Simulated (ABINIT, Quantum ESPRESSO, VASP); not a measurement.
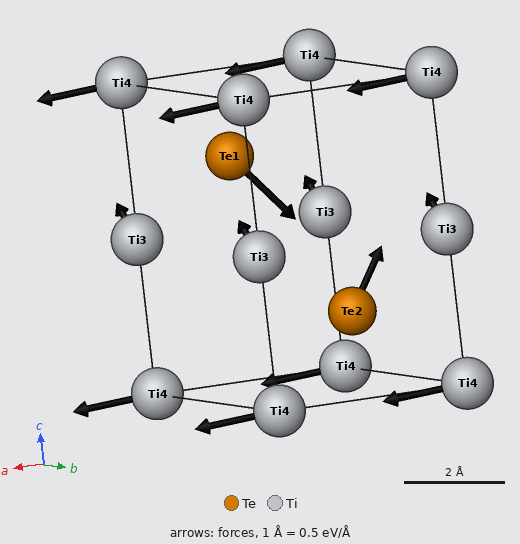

TiTe (4 atoms) with its atoms moved off their places at random, by some hundredths of an ångström. The arrows are the forces from ABINIT (JTH PAW PBE v2.0). The parent cell is a structure as deposited in the Crystallography Open Database.

```
Te Ti
1.0
     3.84200    0.00000    0.00000
    -1.92100    3.32727    0.00000
     0.00000    0.00000    6.40300
Te Ti
2 2
Direct
  0.67805 0.33332 0.75643
  0.33955 0.66616 0.24633
  0.00562 0.00333 0.49866
  0.98977 0.99807 0.00130
```

The same cell was run in three programs or potential sets. Alike in all runs: functional PBE; k mesh 8 × 8 × 4 on the run's cell of 4 atoms; occupations fermi-dirac, width 0.05 eV; no spin polarisation; no spin-orbit coupling. The table gives the size of the force on each atom, with the net force on the cell removed.

| program | force on Te1 (eV/Å) | force on Te2 (eV/Å) | force on Ti3 (eV/Å) | force on Ti4 (eV/Å) |
| --- | --- | --- | --- | --- |
| ABINIT (JTH PAW PBE v2.0) | 0.709 | 0.497 | 0.200 | 0.641 |
| VASP (PBE potentials, release 64 Te, Ti_sv) | 0.701 | 0.491 | 0.197 | 0.630 |
| Quantum ESPRESSO (SSSP 1.3 efficiency) | ? | ? | ? | ? |

> Estimate the row of Quantum ESPRESSO (SSSP 1.3 efficiency).

0.708 eV/Å on Te1, 0.497 eV/Å on Te2, 0.199 eV/Å on Ti3 and 0.643 eV/Å on Ti4. The medians of the other rows are 0.705, 0.494, 0.199, 0.635 eV/Å.

> How well do the programs agree?

The force on Te1, the largest, spans 0.701 to 0.709 eV/Å. Against the median force vectors, the rows deviate by 0.002 eV/Å rms as a rule, and VASP (PBE potentials, release 64 Te, Ti_sv) most, by 0.008 eV/Å. With one functional throughout, the spread comes from potentials, basis sets and numerical settings. Deviations count direction as well as size.

Wall time with 4 atoms in the input: PBE single point in Quantum ESPRESSO, 4.9 min on one thread of Arm Neoverse V1. Each time covers all that its run computed. The hosts were shared, so the times are rough. The version of Quantum ESPRESSO was 7.5.
